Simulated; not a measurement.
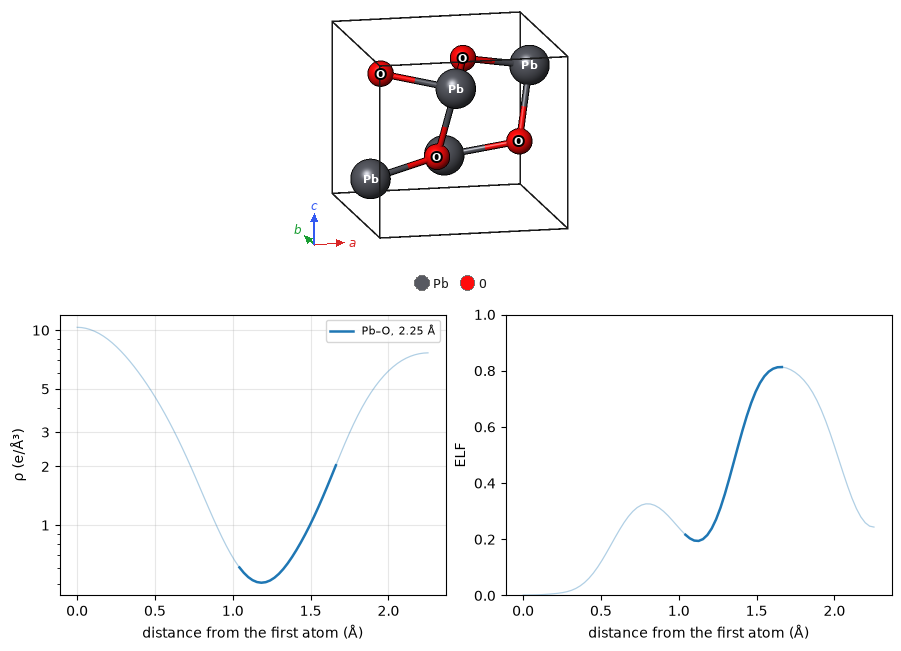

*PbO. Valence pseudo-density and ELF along straight lines between neighbouring atoms. Thin, pale parts lie inside the atomic spheres. The structure is drawn too.*

Space group Pca2₁; a cell that goes back to a database of computed crystals (as listed there, or changed since), not necessarily the ambient phase; started from the database_29 prototype, which need not be the ambient phase.

These are results of DFT PBE, scalar-relativistic, plane waves, PAW, not measurements.

In a PAW calculation such maps are meaningful between the atoms, not at the nuclei.

Question: What can be read from the curves?

Answer: Pb–O (2.25 Å): ρ at the midpoint is about 0.52 e/Å³; the ELF peaks at about 0.80 in the valence shell of O, 0.6 Å from its nucleus, and drops to about 0.20 between the two atoms.

Cost: a run of the PBE cell relaxation behind this (8 atoms in its input) took 16 min of wall time on one thread of Arm Neoverse V1, with a peak memory of 0.72 GiB. The host was shared, so the time is rough. The program was a development build.
